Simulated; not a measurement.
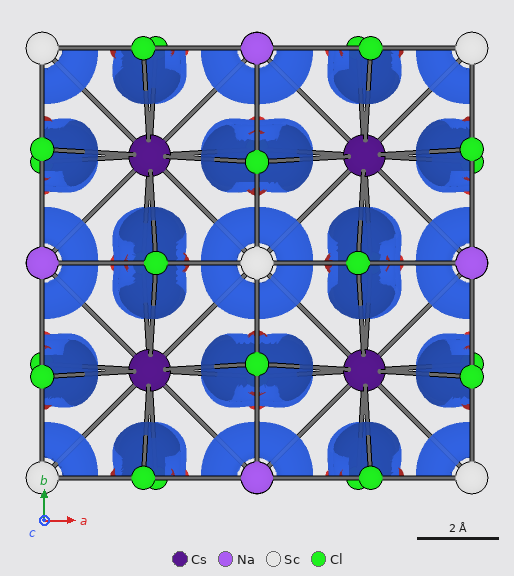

*Cs₂NaScCl₆. Where the hole sits when 0.25 electron is taken from the 10-atom cell of the calculation (uniform compensating background, atoms fixed); the change of density for each carrier, counted positive where the carrier is: blue surfaces at +0.006 and red ones at −0.006 1/Å³, in the conventional cell seen along the c axis (the regions close to the nuclei are left out). Cores are masked to 1.0 Å (Cs), 1.0 Å (Na), 1.0 Å (Sc) and 0.7 Å (Cl).*

Space group Fm-3m. The cell comes from a database of computed structures, not from a measurement.

Level of theory: DFT PBE, scalar-relativistic, plane waves, PAW.

The plotted fields are those of the smooth pseudo-waves, so they aren't physical inside the PAW spheres.

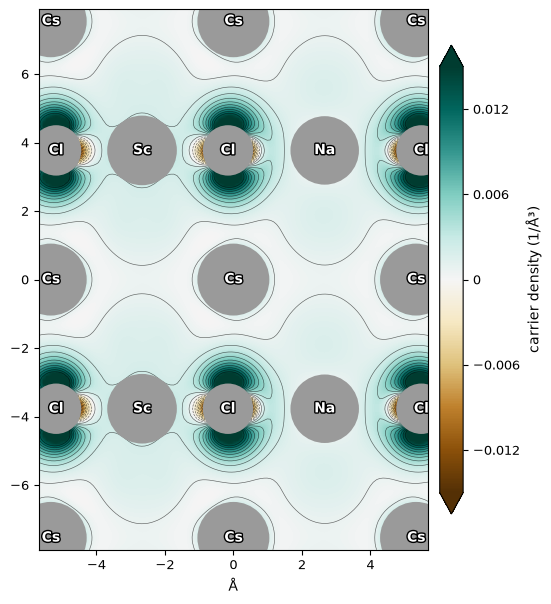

Also shown: a map on the (110) plane of the conventional cell, with grey discs over the atomic cores.

> Describe the change of density.

Summed over atomic cells sized by the Bader volumes, the hole divides as Cl about 90 %, Cs about 10 %, Sc little and Na little; the most favoured element is Cl, which fills 70 % of the volume.
Over the whole cell, outside the cores, it is densest at the edge of the masked core of Cl.
The counter-flow of charge adds up to under 0.1 e for each carrier.
These are shares of the net change, screening included; the states that take the carrier can be more concentrated.

Run times: 48 s (hole) and 49 s (base cell), on 2 threads of Arm Neoverse N1, on a shared host.
